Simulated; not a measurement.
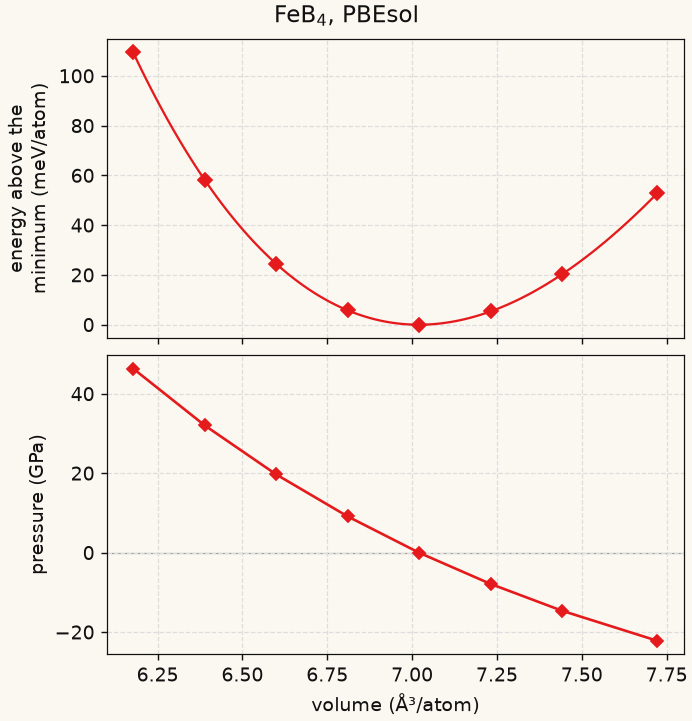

Method: third-order Birch-Murnaghan fit to density functional energies at scaled volumes of the given relaxed cell, shape and atoms relaxed at each volume; energies count from the fitted minimum; plane waves with PAW datasets, Γ-centred k mesh. Level: PBEsol, no spin polarisation.

wave cutoff 420 eV; k mesh 8×8×12; occupations Gaussian; smearing width 0.1 eV.

Cell as given: a = 4.464 Å, b = 5.259 Å, c = 2.990 Å, α = 90.00°, β = 90.00°, γ = 90.00°; 10 atoms.

Figure. Energy above the minimum and pressure against volume for FeB₄, space group Pnnm (No. 58).

A third-order Birch–Murnaghan fit gives V0 = 7.02 Å³/atom, B0 = 282 GPa and B′ = 3.9. The energy above the minimum is 109.4 meV/atom at volume 6.178 Å³/atom and 52.8 meV/atom at 7.723 Å³/atom; the lowest computed point is at volume 7.020 Å³/atom (0.0 meV/atom). The pressure falls from 46.33 GPa at volume 6.178 Å³/atom to −22.21 GPa at 7.723 Å³/atom, and changes sign near 7.02 Å³/atom. The solid is metallic at every point.

Limits of the calculation: no spin polarisation, a magnetic state may lie lower.

Wall time of the runs with 10 atoms in the input, where recorded: PBEsol fixed-volume relaxation (7 runs), 55 to 76 s each; PBEsol cell relaxation, 72 s. They ran on 2 threads of Arm Neoverse V2. Each time covers all that its run computed. The hosts were shared, so the times are rough. The program was a development build.
